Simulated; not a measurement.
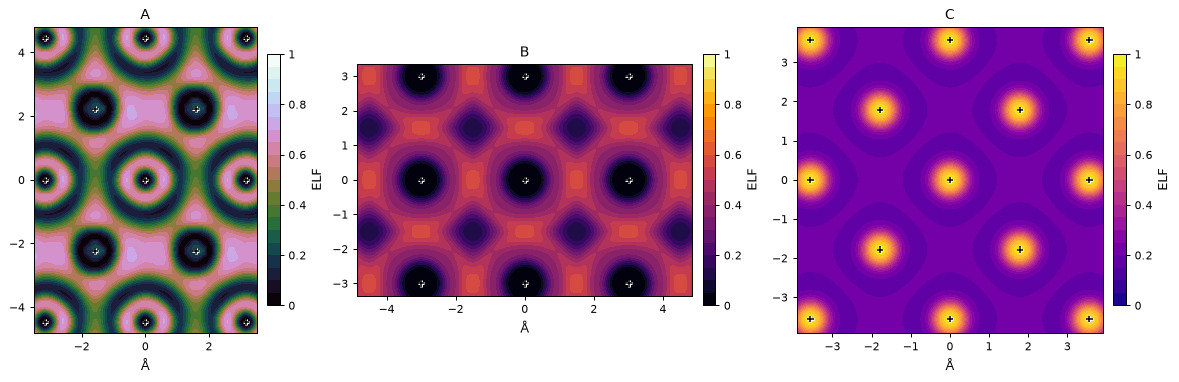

The ELF of 3 systems, each on a plane through atoms (crosses mark nuclei in the plane).

Theory: DFT PBEsol, scalar-relativistic, plane waves, PAW.

System 1: Sb, the (010) plane of the conventional cell. Space group Pm-3m; computed pressure about 4 GPa in this cell; computed without spin polarisation.

```yaml
crystal:
  lattice:
    - [3.00297, 0.00000, 0.00000]
    - [0.00000, 3.00297, 0.00000]
    - [0.00000, 0.00000, 3.00297]
  atoms:
    - { symbol: Sb, position: [0.00000, 0.00000, 0.00000] }
```

System 2: Cu, the (100) plane of the conventional cell. Space group Fm-3m; computed without spin polarisation.

System 3: TiAl, the (001) plane of the conventional cell. Space group P-1; a cell that goes back to a database of computed crystals (as listed there, or changed since), not necessarily the ambient phase; not relaxed (largest force 0.4 eV/Å); computed without spin polarisation.

Match each panel to its system.

Answer. Panel A is system 3, TiAl: the plane holds Ti and Al. Panel B is system 1, Sb: the plane holds Sb. Sb–Sb (3.00 Å): the ELF reaches about 0.55 near the midpoint. Panel C is system 2, Cu: the plane holds Cu. Cu–Cu (2.52 Å): the ELF is about 0.20 at the midpoint: no localised pair shows between them.

Cost: 3 timed runs behind this took 2.3 s to 2.6 min of wall time each, on 1 to 4 threads of various Arm Neoverse and Intel Xeon processors. For example: PBEsol cell relaxation, 2.3 s on 4 threads; PBEsol single point (8 atoms), 2.6 min on 2 threads. Each time covers all that its run computed. The hosts were shared, and the program was a development build.
